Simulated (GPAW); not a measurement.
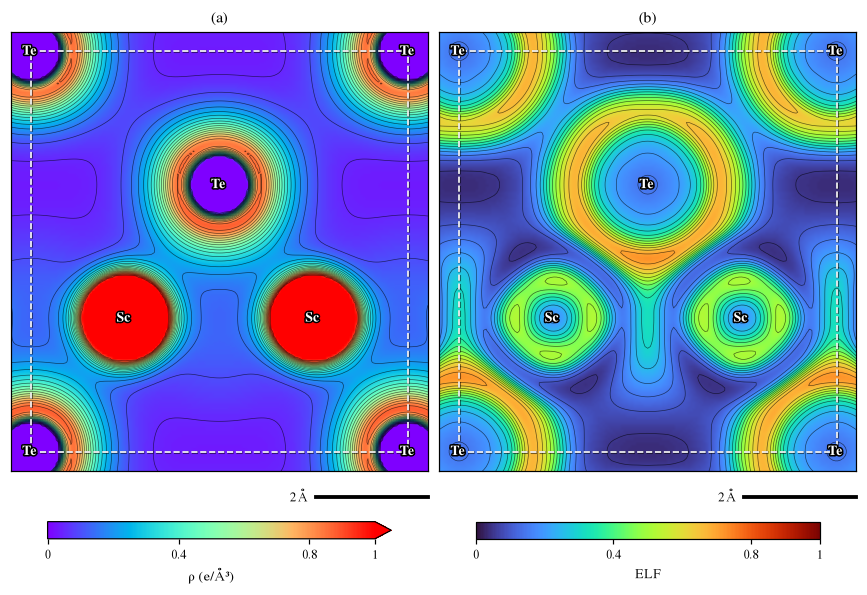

*ScTe. (a) valence charge density (pseudo); (b) electron localisation function on the (110) plane of the conventional cell.*

Space group P6₃/mmc.

Level of theory: Kohn-Sham DFT of a periodic cell, PBEsol, PAW data sets made by gpaw-setup for the functional in GPAW 26.7.0.

The density is the valence pseudo-density of a PAW calculation; it isn't the true density close to the nuclei.

Question: Read the bonding off the picture.

Answer: Atoms in the plane: Te and Sc.
Sc–Te (2.92 Å): ρ at the midpoint is about 0.26 e/Å³, with its minimum of 0.22 e/Å³ about 1.3 Å from Sc; the ELF peaks at about 0.70 in the valence shell of Te, 1.3 Å from its nucleus, and is about 0.50 at the midpoint.
Between the atoms the lowest density in this plane is 0.03 e/Å³.
The features right at Sc lie inside the PAW spheres, where the map follows smoothed inner orbitals and isn't to be read closely.

The GPAW run behind this (4 atoms in its input) took 19 s of wall time on one thread of Arm Neoverse V2. The host was shared with other jobs, which can slow a run.
